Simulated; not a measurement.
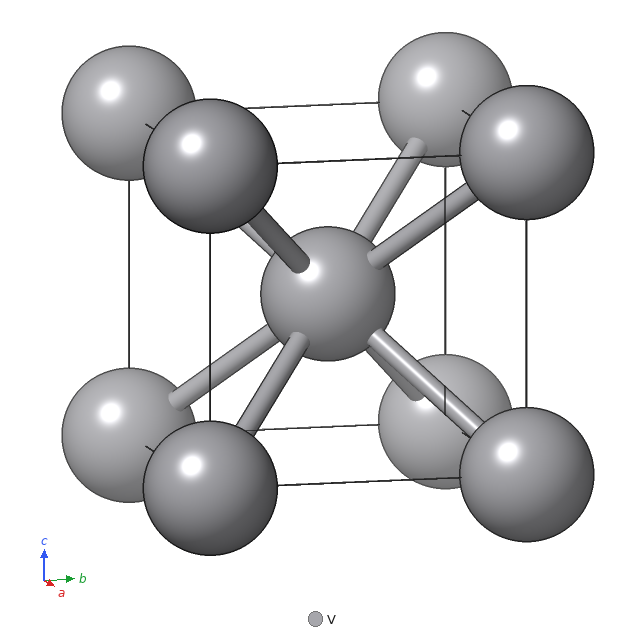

The figure gives a ball-and-stick picture of the atoms, viewed slightly off an axis. Lines trace the edges of the conventional unit cell.

The box has a = 2.98 Å, b = 2.98 Å, c = 2.98 Å, α = 90.00°, β = 90.00°, γ = 90.00°.

A stick is drawn for V–V up to 2.89 Å (cut-off distances).

### Determine the atoms per cell.

2 (vanadium), counting shared atoms by their share.

### What lattice type does the structure have?

Body-centred cubic.

### Give the space group.

Im-3m (No. 229), with V on 2a.

### Identify the structure type.

Body-centred cubic (W type).

### What surrounds each V atom?

Eight V in a cubic arrangement at about 2.6 Å. Some metal-metal contacts may not be counted.

### What is the topology of the bonding, in broad terms?

The bonds build a three-dimensional framework.

The initial geometry was a measured structure from the Crystallography Open Database. The geometry comes from a coarse first relaxation with DFT r2SCAN, scalar-relativistic, plane waves, PAW.

Cost: the r2SCAN cell relaxation behind this took 5.5 s on one thread (processor not recorded). The program was a development build.
